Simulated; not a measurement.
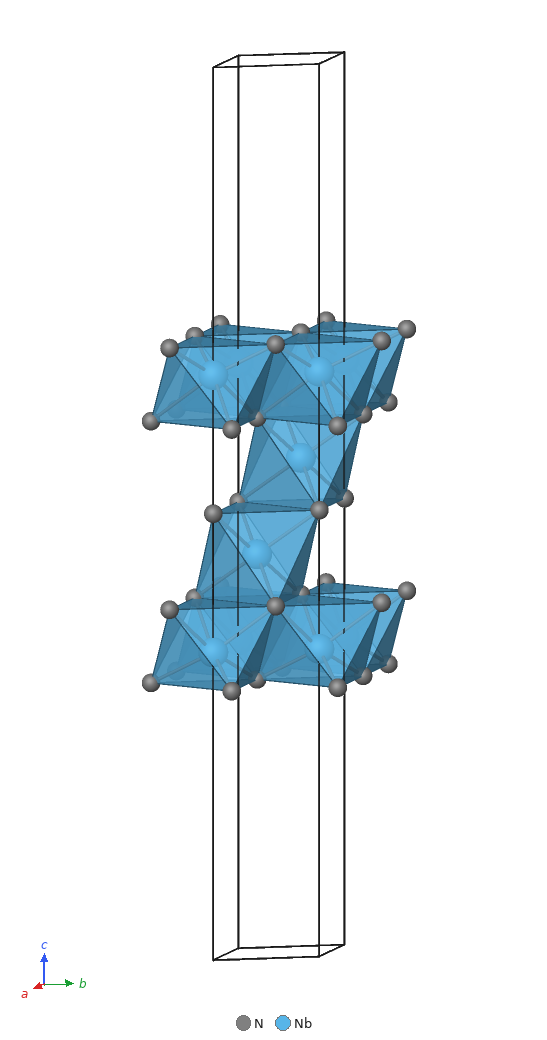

A polyhedral picture of a crystal structure, seen slightly off an axis. The simulation cell is outlined; an atom on or near a face, edge or corner is repeated at each equivalent position. Some atoms of the next cells are drawn as well.

- Formula: Nb4N5.
- With Z = 1, the cell contains 4 Nb, 5 N.
- The polyhedra are NbN6 octahedra; they share corners and edges.
- Around each Nb lie six N in a distorted octahedral arrangement. N takes three kinds of site: 2d with three Nb in a trigonal pyramidal arrangement; 2d with six Nb in an octahedral arrangement; 1b with six Nb in an octahedral arrangement. Not all metal-metal contacts are counted.
- The bonds build Nb4N5 layers parallel to (001).

Its origin is a structure as deposited in the Crystallography Open Database, from which, or from its relaxed cell, a slab was cut. The atoms were relaxed in a fixed cell with DFT PBEsol, scalar-relativistic, plane waves, PAW.

Timing: the PBEsol relaxation behind this (9 atoms in its input) took 46 s on one thread (processor not recorded). Command: `dft run input.yaml --threads 1 --pin off --max-ram 3072MiB --backend cpu --events-out ev --progress --plain --runs-dir out`. The program was a development build.
